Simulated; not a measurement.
# Calculations on NbN

### Vibrations

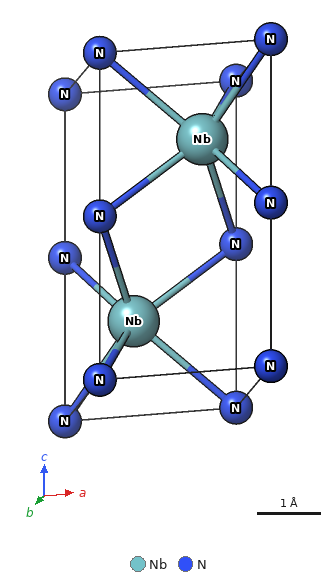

Normal modes of a crystal of NbN relaxed at 18 GPa, at the zone centre. Style: ball-and-stick. Shown: the cell of the calculation, from a free direction.

Method: DFT LDA, scalar-relativistic, plane waves, PAW.

Input file:
```yaml
crystal:
  lattice:
    - [2.8990381981, 0.0, 0.0]
    - [-1.4495190991, 2.5106407261, 0.0]
    - [0.0, 0.0, 5.3905635107]
  atoms:
    - { symbol: Nb, position: [0.3333333333, 0.6666666667, 0.25] }
    - { symbol: Nb, position: [0.6666666667, 0.3333333333, 0.75] }
    - { symbol: "N", position: [0.0, 0.0, 0.0] }
    - { symbol: "N", position: [0.0, 0.0, 0.5] }
basis:
  ecutwfc: 420
kpoints:
  mp_grid: { grid: [18, 18, 8] }
hamiltonian:
  xc: lda
scf:
  occupations: { method: fermi_dirac, width: 0.15 }
output:
  eigenvalues: true
phonons:
  method: dfpt
  eigenvectors: true
```

Launched with:
```bash
dft run input.yaml --threads 1 --pin off --max-ram 3072MiB --backend cpu --events-out ev --progress --plain --runs-dir out
```

The frequencies depend somewhat on the k-mesh and the smearing.

**Give the spectrum at this point.**

The calculation's cell holds 4 atoms, so there are 9 optical modes, in 6 levels. The optical modes span E₂g + B₁g + E₁u + E₂u + A₂u + B₂u. No level is unstable.

```json
{"level": "1", "symmetry": "E₂g", "frequency (cm⁻¹)": "202", "activity": "Raman-active"}
{"level": "2", "symmetry": "B₁g", "frequency (cm⁻¹)": "370", "activity": "silent"}
{"level": "3", "symmetry": "E₁u", "frequency (cm⁻¹)": "522", "activity": "infrared-active"}
{"level": "4", "symmetry": "E₂u", "frequency (cm⁻¹)": "544", "activity": "silent"}
{"level": "5", "symmetry": "A₂u", "frequency (cm⁻¹)": "703", "activity": "infrared-active"}
{"level": "6", "symmetry": "B₂u", "frequency (cm⁻¹)": "723", "activity": "silent"}
```

In this calculation the crystal has no gap, so free carriers would screen its infrared response.

The modes drawn as arrows (one member of each degenerate set):

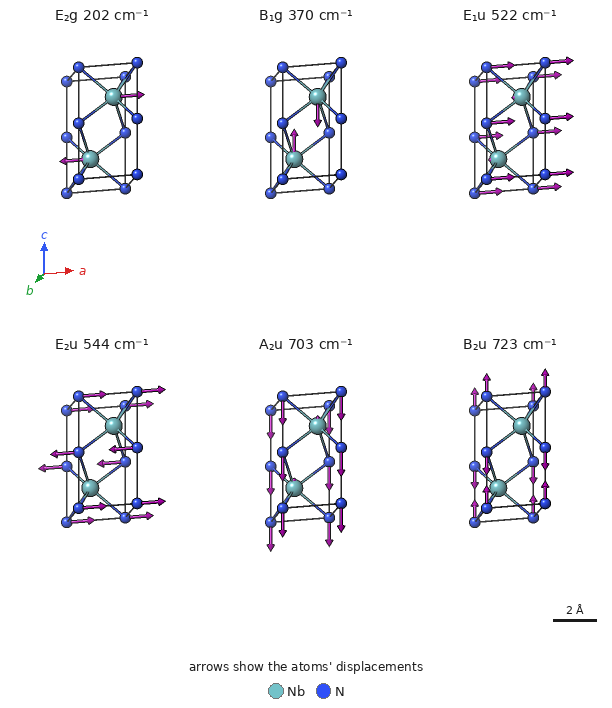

### Vibrations

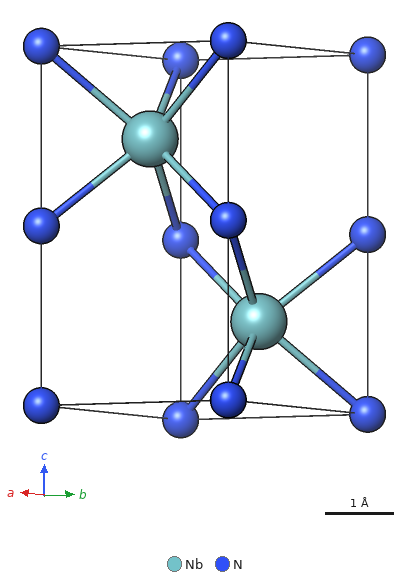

Lattice vibrations of a crystal of NbN relaxed at 35 GPa, space group P6₃/mmc (No. 194), at the zone centre. The picture is a ball-and-stick view of the cell of the calculation, seen from a free direction.

All numbers below come from an electronic-structure code, DFT LDA, scalar-relativistic, plane waves, PAW. (plane-wave cutoff 420 eV; k-point mesh 18 × 18 × 8; occupations fermi dirac; smearing width 0.15 eV; target pressure 35 GPa; no spin polarisation)

The frequencies depend somewhat on the k-mesh and the smearing.

Question: List the optical modes.

Answer: The calculation's cell holds 4 atoms, so there are 9 optical modes, in 6 levels. The optical modes span E₂g + B₁g + E₁u + E₂u + A₂u + B₂u. No level is unstable.

```tsv
level	symmetry	frequency (cm⁻¹)	activity
1	E₂g	218	Raman-active
2	B₁g	390	silent
3	E₁u	563	infrared-active
4	E₂u	580	silent
5	A₂u	749	infrared-active
6	B₂u	764	silent
```

In this calculation the crystal has no gap, so free carriers would screen its infrared response.

The displacement patterns (one member of each degenerate set):

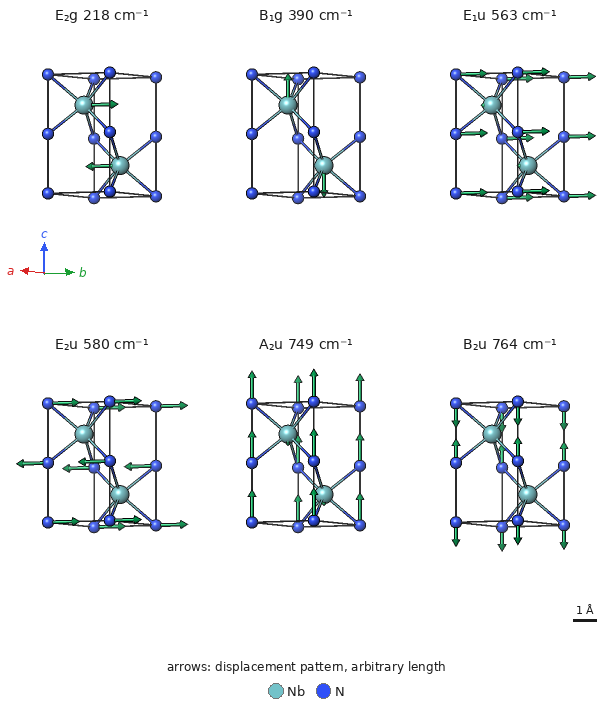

### One mode

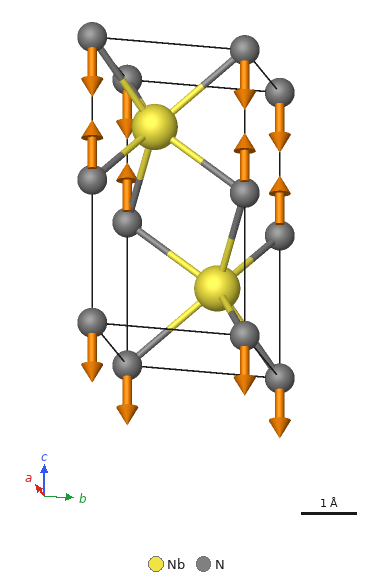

One vibrational mode of crystalline NbN relaxed at 7 GPa at the zone centre. The orange arrows give the relative displacements of the atoms. Style: ball-and-stick. Shown: the cell of the calculation, from a free direction.

Method: DFT LDA, scalar-relativistic, plane waves, PAW. (plane-wave cutoff 420 eV; k-point mesh 18 × 18 × 8; occupations fermi dirac; smearing width 0.15 eV; target pressure 7 GPa; no spin polarisation)

The frequencies depend somewhat on the k-mesh and the smearing.

Q: Give the symmetry, activity and frequency of this mode.

A: This is the B₂u mode at 693 cm⁻¹, the highest optical level, silent by symmetry (neither infrared- nor Raman-active). The Nb atoms stay at rest; all motion is along c; atoms of one kind move against one another, with no net shift of their sublattice.

Timing: 3 timed runs behind this (LDA phonon) took 6.7 to 8.4 min of wall time each, on one thread of Intel Xeon at 2.5 GHz (Skylake/Cascade Lake). The hosts were shared with other jobs. The program was a development build.
